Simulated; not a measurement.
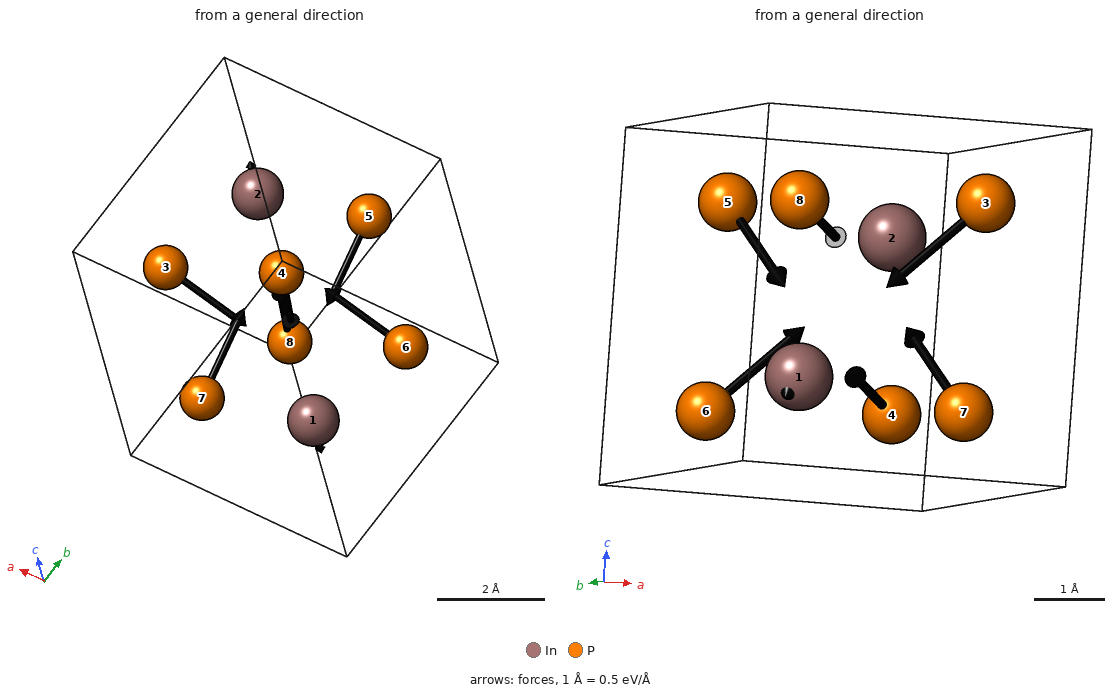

Spheres-only drawing of the structure, looking from two general directions. The wireframe shows the simulation cell. The arrows are the computed forces on the atoms.

System: InP₃. Theory: DFT PBEsol, scalar-relativistic, plane waves, PAW. Numerical settings: an energy cutoff of 420 eV, 6×6×6 k-mesh, Gaussian smearing of 0.15 eV, no spin polarisation.

**Is the structure at rest?**

No. The atoms still feel forces of up to about 0.77 eV/Å, far above a usual threshold of 0.01 to 0.03 eV/Å.

Starting structure: a structure as deposited in the Crystallography Open Database. The cell was then strained or its atoms displaced on purpose. It was run through an electronic-structure code as a DFT input.

The PBEsol single point behind this (8 atoms in its input) took 1.7 s (wall time) on 2 threads of AMD EPYC 9R45 (Zen 5), with a peak memory of 0.49 GiB. The host was shared with other jobs. The program was a development build.
